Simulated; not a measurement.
# MnS2: a series of runs, part 2 of 3

Runs on MnS2, each read by itself: gap and moments.

DFT PBE, scalar-relativistic, plane waves, PAW. Earlier steps stand in the parts before.

## Step 5: T3b

Input file input.yaml:

```yaml
crystal:
  lattice:
    - [6.097, 0.0, 0.0]
    - [0.0, 6.097, 0.0]
    - [0.0, 0.0, 12.194]
  atoms:
    - { symbol: Mn, position: [0.0, 0.0, 0.0], spin: 5.0 }
    - { symbol: Mn, position: [0.0, 0.0, 0.5], spin: -5.0 }
    - { symbol: Mn, position: [0.5, 0.0, 0.25], spin: -5.0 }
    - { symbol: Mn, position: [0.5, 0.0, 0.75], spin: 5.0 }
    - { symbol: Mn, position: [0.5, 0.5, 0.0], spin: -5.0 }
    - { symbol: Mn, position: [0.5, 0.5, 0.5], spin: 5.0 }
    - { symbol: Mn, position: [0.0, 0.5, 0.25], spin: 5.0 }
    - { symbol: Mn, position: [0.0, 0.5, 0.75], spin: -5.0 }
    - { symbol: S, position: [0.4012, 0.4012, 0.2006] }
    - { symbol: S, position: [0.4012, 0.4012, 0.7006] }
    - { symbol: S, position: [0.0988, 0.5988, 0.4506] }
    - { symbol: S, position: [0.0988, 0.5988, 0.9506] }
    - { symbol: S, position: [0.9012, 0.0988, 0.2994] }
    - { symbol: S, position: [0.9012, 0.0988, 0.7994] }
    - { symbol: S, position: [0.5988, 0.9012, 0.0494] }
    - { symbol: S, position: [0.5988, 0.9012, 0.5494] }
    - { symbol: S, position: [0.5988, 0.5988, 0.2994] }
    - { symbol: S, position: [0.5988, 0.5988, 0.7994] }
    - { symbol: S, position: [0.9012, 0.4012, 0.0494] }
    - { symbol: S, position: [0.9012, 0.4012, 0.5494] }
    - { symbol: S, position: [0.0988, 0.9012, 0.2006] }
    - { symbol: S, position: [0.0988, 0.9012, 0.7006] }
    - { symbol: S, position: [0.4012, 0.0988, 0.4506] }
    - { symbol: S, position: [0.4012, 0.0988, 0.9506] }
magnetization:
  spin_polarized: true
scf:
  occupations: { method: gaussian, width: 0.02 }
output:
  forces: true
  stress: true
  populations: true
  write_density: true
  write_potential: true
  elf: true
  volumetric_format: npy
hamiltonian:
  xc: pbe
kpoints:
  mp_grid: { grid: [4, 4, 2] }
```

The run is started by

```
dft run input.yaml --threads 8 --pin off --max-ram 16384MiB --backend cpu --events-out ev --progress --plain --runs-dir out
```

Standard output:

```text
Warning: RAYON_NUM_THREADS=8 ignored (pool sized by the plan → 8); use --threads N
Engine: dft, aarch64-unknown-linux-gnu
Pseudopotentials: kind: paw
Pseudopotential: Mn, paw, valence charge 15, recommended cutoff 420 eV (normal), Mn.paw
Pseudopotential: S, paw, valence charge 6, recommended cutoff 420 eV (normal), S.paw
Functional definition: PBE
  parameter kappa = 0.804
  parameter beta = 0.06672455060314922
  exchange = pbe_x(kappa = kappa, mu = beta*pi^2/3)
  correlation = pbe_c(beta = beta)
Crystal: 24 atoms, lattice volume = 453.293 Å³
Basis set: ecut = 420 eV, 8821 PW (Γ), exchange–correlation on 90×90×180 points (8 copies of the dense FFT grid, shifted against one another)
Bands: 154, of which v1, the nominal top of the filled ones, is band 108 counted from 1 (107 counted from 0)
Symmetry: 4 space group operations
Space group: Pna21 (ITA 33), of the structure as read, at distance tolerance 7.7e-5 Å
Magnetic group: BNS 33.150 (UNI 248), of the structure as read, at distance tolerance 7.7e-5 Å
k-points: 18 of 32 (time reversal used)
Non-local potential: Mn, projectors of the file, l = 0: 3, l = 1: 2, l = 2: 3, l = 3: 1
Non-local potential: S, projectors of the file, l = 0: 2, l = 1: 2, l = 2: 2
PAW form: soft (Blöchl's): semilocal exchange-correlation on the pseudo side does not see the compensation charge
PAW one-centre angular grid: Mn, 590 points (default); XC on 64 Gauss nodes
PAW one-centre angular grid: S, 110 points (default); XC on 64 Gauss nodes
Initial density: superposition of atomic densities (chi_scale 0.1, normalization cell, long waves kept (reshape's long-wave potential 0.00 eV rms))
Starting moments: Σ|m| = 40 μB on 8 of 24 sites
Starting magnetic order: antiferromagnet; a translation exchanges its spin sublattices: spin-degenerate at every k-point
Initial wavefunctions: pseudopotential atomic-orbital guess
Functional: x = pbe(κ = 0.804, μ = 0.2195149727645171), c = pbe(β = 0.06672455060314922)
SCF iter   1: F=—  HF=-45630.216499 eV  |F-HF|=—  |Δ(HF+E_count)|=         —  Δρ=3.01e-2 (↑3.01e-2 ↓3.01e-2)  dr2=1.31e1  dr2_m=5.87e-1  M=0.000 μB ∫|m|=36.213 μB  β_m=0.30  ethr=3.10e-3  ⟨swp⟩=5.3  Hψ=9640  notcnv=0  defer=238
Mixer restart at iter 1: flushing history
preconditioner: auto → Resta (q_TF=auto, 2.411 Å⁻¹)  ε∞=7.1  [insulator: Δε(μ)=0.530 eV  Ē_g=8.715 eV  σ=0.020 eV  W_gap=1.00  n_scr=116 (ndim 8)  ℏωp=21.5 eV  f_vac=0.000  D(μ)=0.00/eV (n_scr^D=0)  ε∞_Penn≈7.1]
spin=Collinear: Resta preconditioning applied to the charge; magnetization (m = ρ↑ − ρ↓) channel mixes plain (no charge-response kernel on spin).
SCF iter   2: F=—  HF=-45631.206770 eV  |F-HF|=—  |Δ(HF+E_count)|=   9.90e-1  Δρ=2.01e-2 (↑2.01e-2 ↓2.01e-2)  dr2=4.67e0  dr2_m=5.59e-1  M=0.000 μB ∫|m|=36.161 μB  β_m=0.50  ethr=3.10e-3  ⟨swp⟩=2.0  Hψ=3996  notcnv=0  defer=632
SCF iter   3: F=—  HF=-45631.903242 eV  |F-HF|=—  |Δ(HF+E_count)|=   6.96e-1  Δρ=8.03e-3 (↑8.03e-3 ↓8.03e-3)  dr2=8.34e-1  dr2_m=1.11e-1  M=0.000 μB ∫|m|=35.995 μB  β_m=0.60  ethr=2.16e-3  ⟨swp⟩=2.5  Hψ=3711  notcnv=0  defer=634
SCF iter   4: F=—  HF=-45631.837570 eV  |F-HF|=—  |Δ(HF+E_count)|=   6.57e-2  Δρ=2.00e-3 (↑2.00e-3 ↓2.00e-3)  dr2=4.79e-2  dr2_m=7.43e-4  M=0.000 μB ∫|m|=35.969 μB  β_m=0.80  ethr=3.86e-4  ⟨swp⟩=2.4  Hψ=4216  notcnv=0  defer=706
SCF iter   5: F=—  HF=-45631.882941 eV  |F-HF|=—  |Δ(HF+E_count)|=   4.54e-2  Δρ=4.40e-4 (↑4.40e-4 ↓4.40e-4)  dr2=2.92e-3  dr2_m=1.91e-4  M=0.000 μB ∫|m|=36.046 μB  β_m=0.90  ethr=2.22e-5  ⟨swp⟩=2.0  Hψ=4040  notcnv=0  defer=706
SCF iter   6: F=—  HF=-45631.885157 eV  |F-HF|=—  |Δ(HF+E_count)|=   2.22e-3  Δρ=2.40e-4 (↑2.40e-4 ↓2.40e-4)  dr2=9.21e-4  dr2_m=1.27e-5  M=0.000 μB ∫|m|=36.052 μB  β_m=0.95  ethr=1.35e-6  ⟨swp⟩=2.0  Hψ=4182  notcnv=0  defer=706
SCF iter   7: F=—  HF=-45631.885188 eV  |F-HF|=—  |Δ(HF+E_count)|=   3.08e-5  Δρ=2.34e-5 (↑2.34e-5 ↓2.34e-5)  dr2=8.98e-6  dr2_m=3.59e-7  M=0.000 μB ∫|m|=36.052 μB  β_m=0.98  ethr=4.27e-7  ⟨swp⟩=2.1  Hψ=3588  notcnv=0  defer=706
SCF iter   8: F=—  HF=-45631.885203 eV  |F-HF|=—  |Δ(HF+E_count)|=   1.48e-5  Δρ=5.76e-6 (↑5.76e-6 ↓5.76e-6)  dr2=5.91e-7  dr2_m=1.24e-8  M=0.000 μB ∫|m|=36.052 μB  β_m=0.99  ethr=4.16e-9  ⟨swp⟩=2.0  Hψ=4140  notcnv=0  defer=706
SCF iter   9: F=-45631.885204 eV  HF=-45631.885204 eV  |F-HF|=2.18e-8  |Δ(HF+E_count)|=   9.38e-7  Δρ=1.97e-6 (↑1.97e-6 ↓1.97e-6)  dr2=8.34e-8  dr2_m=1.72e-9  M=0.000 μB ∫|m|=36.052 μB  ethr=4.63e-11  ⟨swp⟩=13.8  Hψ=22088  notcnv=0
SCF 1 converged in 9 iterations: F = -45631.885204 eV  dr2 = 8.34e-8
WARN: an SCF from antiferromagnetic starting moments (5.00, 5.00, -5.00, -5.00, 5.00, 5.00, -5.00, -5.00, 0.00, 0.00, 0.00, 0.00, 0.00, 0.00, 0.00, 0.00, 0.00, 0.00, 0.00, 0.00, 0.00, 0.00, 0.00, 0.00 Bohr magnetons, atom by atom) was not made, by what the run has read of turns of its moments that order reads lower: the deck asks for what bars it, or types moments that do (magnetization.spin_polarized, in the input reference, names some of the keys), or the run goes by scf.lower_state_search: light, the default, which as a rule tries one only behind a close that has lost an order of both signs, or on which an open d or half-filled 4f shell of a PAW file has lost a moment that was set nearer to Hund's than to what is left; or, under a Hubbard U, one that names an f shell that the input leaves bare beside given moments, or a larger moment for a shell of low spin that is given one. standard, with a start from the atoms, tries one behind each close (in a relaxation, ahead of its steps or at their end). To set out from that order, type those moments (crystal.atoms[].spin; where shells were raised to Hund's moment, beside crystal.symmetry.detect: false) under scf.lower_state_search: light. The bands of the close that named these starting moments, or of the one ahead of a search that led to it (under cold or Methfessel-Paxton smearing those of the Gaussian ahead of it) read a cost of -35.86 meV for the turn to them, carried on from a small turn (-35.86 by the pairs of d shells alone)
SCF converged after 9 iterations
Magnetization: 0.0000 μB (108.0000 up, 108.0000 down)
Absolute magnetization: 36.0627 μB (∫|ρ↑−ρ↓|, with the PAW one-centre terms)
Spin contamination: 18.8255 ħ² per cell (⟨S²⟩ above its minimum at these occupations)
Per-site moments (μB) at R_I (Å): [(4.113090055459519, 1.0684639820564006), (-4.113090055459521, 1.068463982056401), (-4.113090055459519, 1.0684639820564008), (4.113090055459522, 1.0684639820564006), (-4.113090055459526, 1.0684639820564006), (4.113090055459525, 1.0684639820564008), (4.11309005545952, 1.0684639820564008), (-4.113090055459521, 1.0684639820564006), (-0.009460323395206416, 0.8607711756981544), (0.009460323395206605, 0.8607711756981545), (0.015173373092197963, 0.8607711756981545), (-0.015173373092197103, 0.860771175698154), (-0.015173373092197674, 0.8607711756981544), (0.015173373092198003, 0.8607711756981545), (-0.009460323395206296, 0.860771175698154), (0.009460323395206678, 0.8607711756981545), (0.015173373092197226, 0.8607711756981544), (-0.01517337309219746, 0.8607711756981545), (0.009460323395205895, 0.860771175698154), (-0.009460323395206253, 0.8607711756981545), (0.009460323395205899, 0.8607711756981544), (-0.00946032339520616, 0.8607711756981545), (-0.015173373092198107, 0.8607711756981545), (0.015173373092197373, 0.860771175698154)]
Free energy (F): -45631.885204 eV
Harris-Foulkes:  -45631.885204 eV  (|F-HF|=2.18e-8)
Internal energy: -45631.885204 eV  (E = F + TS)
E sigma→0 (E₀):  -45631.885204 eV
Fermi energy:    8.964979 eV
--- Per-component energies (eV) ---
  E_band       = -2569.826736
  E_kinetic    = 4097.616304
  E_local      = -22339.869408  (includes V_loc(G=0)·N_el)
  E_nonlocal   = 2473.133586
  E_hartree    = 9139.076426
  E_xc         = -2436.800814
  E_vxc        = -2527.705139  (∫ρ·V_xc dr)
  E_paw        = -20059.235235  (= ΣΔE_a)
  E_vpaw       = -2551.119257  (= ΣTr[D̂ρ^β])
  E_aug_tail   = -0.000049  (compensation charges beyond the density's cutoff)
  E_ewald      = -16505.806015
  E_smearing   = -0.000000  (= −TS)
  E_closure    = 0.000000  (closes the sum)
  Σ components = -45631.885204   (vs F -45631.885204, Δ=0.00e0)
--- Forces (eV/Å), atoms counted from 1 ---
  atom   1  Mn    -0.09286791    -0.09821964     0.01589791
  atom   2  Mn    -0.09286791    -0.09821964     0.01589791
  atom   3  Mn    -0.09286791    -0.09821964    -0.01589791
  atom   4  Mn    -0.09286791    -0.09821964    -0.01589791
  atom   5  Mn     0.09286791    -0.09821964     0.01589791
  atom   6  Mn     0.09286791    -0.09821964     0.01589791
  atom   7  Mn     0.09286791    -0.09821964    -0.01589791
  atom   8  Mn     0.09286791    -0.09821964    -0.01589791
  atom   9  S     -0.27916451    -0.18991658    -0.19116533
  atom  10  S     -0.27916451    -0.18991658    -0.19116533
  atom  11  S      0.15904516     0.28812751    -0.18470711
  atom  12  S      0.15904516     0.28812751    -0.18470711
  atom  13  S     -0.15904516     0.28812751     0.18470711
  atom  14  S     -0.15904516     0.28812751     0.18470711
  atom  15  S      0.27916451    -0.18991658     0.19116533
  atom  16  S      0.27916451    -0.18991658     0.19116533
  atom  17  S      0.15904516     0.28812751     0.18470711
  atom  18  S      0.15904516     0.28812751     0.18470711
  atom  19  S     -0.27916451    -0.18991658     0.19116533
  atom  20  S     -0.27916451    -0.18991658     0.19116533
  atom  21  S      0.27916451    -0.18991658    -0.19116533
  atom  22  S      0.27916451    -0.18991658    -0.19116533
  atom  23  S     -0.15904516     0.28812751    -0.18470711
  atom  24  S     -0.15904516     0.28812751    -0.18470711
  max |Σ_I F_I| component: 6.96e-5 eV/Å
--- Stress (GPa, compression-positive) ---
       -1.840293       0.000000       0.000000
        0.000000      -1.904662       0.000000
        0.000000       0.000000      -1.737228
  P = ⅓ Tr σ = -1.8274 GPa (-18.274 kbar)
--- Band table (eV; the first three rows and the last of 36) ---
  k-point 0 ↑: bands = ["-72.9114", "-72.9114", "-72.9114", "-72.9114", "-68.3596", "-68.3596", "-68.3596", "-68.3596", "-41.6874", "-41.6873", "-41.6872", "-41.6871", "-41.6601", "-41.6601", "-41.6600", "-41.6599", "-41.6446", "-41.6446", "-41.6446", "-41.6446", "-37.2050", "-37.2049", "-37.2047", "-37.2046", "-37.2013", "-37.2011", "-37.2011", "-37.2009", "-37.1918", "-37.1918", "-37.1918", "-37.1917", "-7.4555", "-7.0777", "-7.0774", "-6.6653", "-6.6651", "-6.6650", "-6.6368", "-6.6365", "-3.1381", "-3.1363", "-3.1359", "-3.1330", "-3.1311", "-2.9610", "-2.9606", "-2.6326", "2.1111", "2.1136", "2.3928", "2.3951", "2.6442", "2.6459", "2.6462", "2.7058", "3.0853", "3.1178", "3.1196", "3.1407", "3.1467", "3.7611", "3.7781", "3.8069", "3.8206", "4.0279", "4.0346", "4.1878", "4.2033", "4.3561", "4.3719", "4.3729", "4.7242", "4.9387", "4.9388", "4.9541", "4.9558", "4.9559", "4.9924", "5.0806", "5.1380", "5.3524", "5.3720", "5.4869", "5.4949", "5.5017", "5.5466", "5.7534", "5.9120", "6.0314", "6.0553", "6.0885", "6.0899", "6.1611", "6.2816", "6.3009", "6.3572", "6.3797", "6.6783", "6.7647", "7.5994", "7.6654", "7.8401", "7.9284", "8.1799", "8.1987", "8.3110", "8.7256", "9.4989", "9.5048", "9.5299", "9.5410", "9.5749", "9.8640", "9.8776", "9.9614", "10.0598", "10.1062", "10.1384", "10.2502", "10.2760", "10.6345", "10.7736", "10.7755", "10.9116", "10.9630", "10.9807", "10.9809", "10.9814", "11.0748", "11.1350", "11.2632", "11.2963", "11.3059", "11.3316", "11.4558", "12.1818", "13.0414", "13.1707", "13.4331", "13.4395", "13.6141", "13.6793", "14.4387", "14.4409", "14.4881", "14.5391", "14.6387", "14.6454", "14.9780", "15.0431", "15.1546", "15.2260", "15.5263"]
[... 3 lines left out ...]
--- Löwdin populations: 24 sites ---
  site symbol       q [e]    m [muB]
     0     Mn     14.0166     4.3803
     1     Mn     14.0166    -4.3803
     2     Mn     14.0166    -4.3803
     3     Mn     14.0166     4.3803
     4     Mn     14.0166    -4.3803
     5     Mn     14.0166     4.3803
     6     Mn     14.0166     4.3803
     7     Mn     14.0166    -4.3803
     8      S      6.3754    -0.0230
     9      S      6.3754     0.0230
    10      S      6.3771     0.0360
    11      S      6.3771    -0.0360
    12      S      6.3771    -0.0360
    13      S      6.3771     0.0360
    14      S      6.3754    -0.0230
    15      S      6.3754     0.0230
    16      S      6.3771     0.0360
    17      S      6.3771    -0.0360
    18      S      6.3754     0.0230
    19      S      6.3754    -0.0230
    20      S      6.3754     0.0230
    21      S      6.3754    -0.0230
    22      S      6.3771    -0.0360
    23      S      6.3771     0.0360
  spilling = 0.008554 (of n_electrons = 216.000000)
```

Caution: the run may have ended on a state that is not the lowest.

Wall time 39 s (8 threads of Arm Neoverse V2, shared host); peak memory 3.5 GiB.

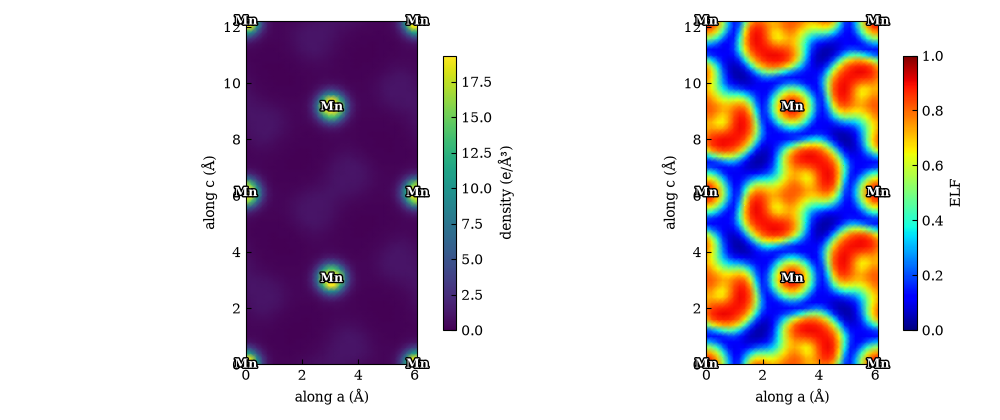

Density (left) and ELF (right) in a lattice plane of the grid's cell (edges 6.10 and 12.19 Å, at 0.000 of the third edge), which holds Mn. Only atoms in the plane are labelled; the density scale stops at 19.33 e/Å³. Both are smooth fields of the valence electrons: close to the nuclei they are not physical.

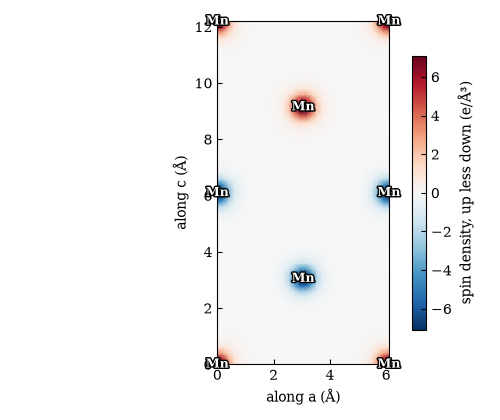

Spin density in a lattice plane of the grid's cell (edges 6.10 and 12.19 Å, at 0.000 of the third edge), which holds Mn.

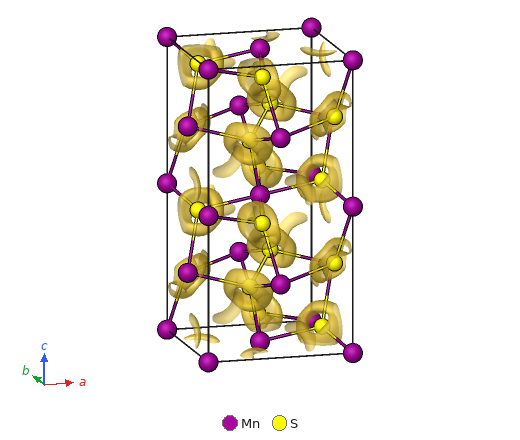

Surface of ELF = 0.85, drawn in one cell.

Maxima of ELF outside the ion cores: 0.93 in the shell around S, 0.8 Å from S; 0.93 on the S–Mn line, 0.8 Å from S; 0.81 on the S–S line, 0.9 Å from S.

(Continued in part 3 of 3.)
